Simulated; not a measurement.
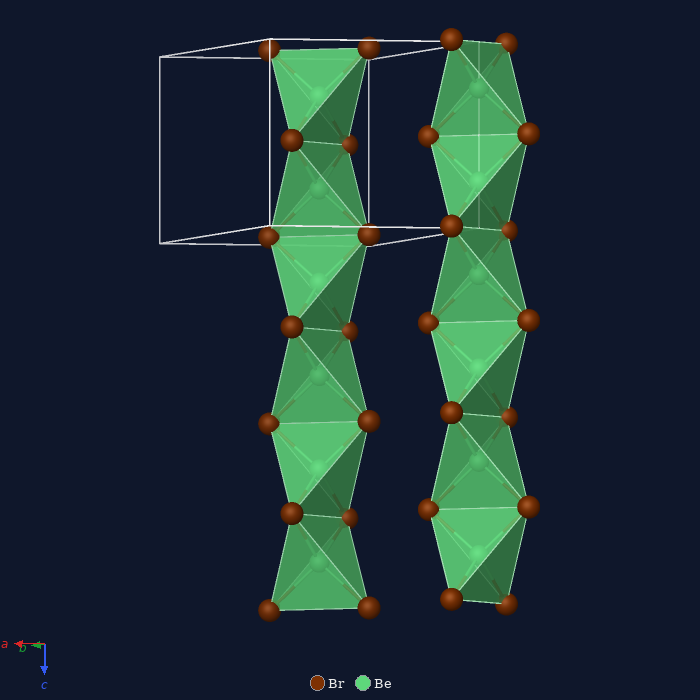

Polyhedra are drawn about Be (bonds: Be–Br below 2.5 Å); other atoms are plain spheres.

System BeBr₂ (space group Ibam, No. 72); source of the atomic positions: the end point of a relaxation with DFT, PAW plane waves, pbe.

Question: What figure surrounds each Be atom, and what does it share with the other drawn polyhedra?

Answer: Be: BeBr4 tetrahedron, sharing edges with two neighbours.

Question: What is the connectivity of the polyhedra: isolated, groups, chains, layers or framework?

Answer: They form chains of edge-sharing tetrahedra along [001].

Run time: the run behind this (6 atoms in its input) needed 62 s of wall time on 2 threads of Arm Neoverse V2, with a peak memory of 0.56 GiB. The host was shared, so the time is rough. The program was a development build.
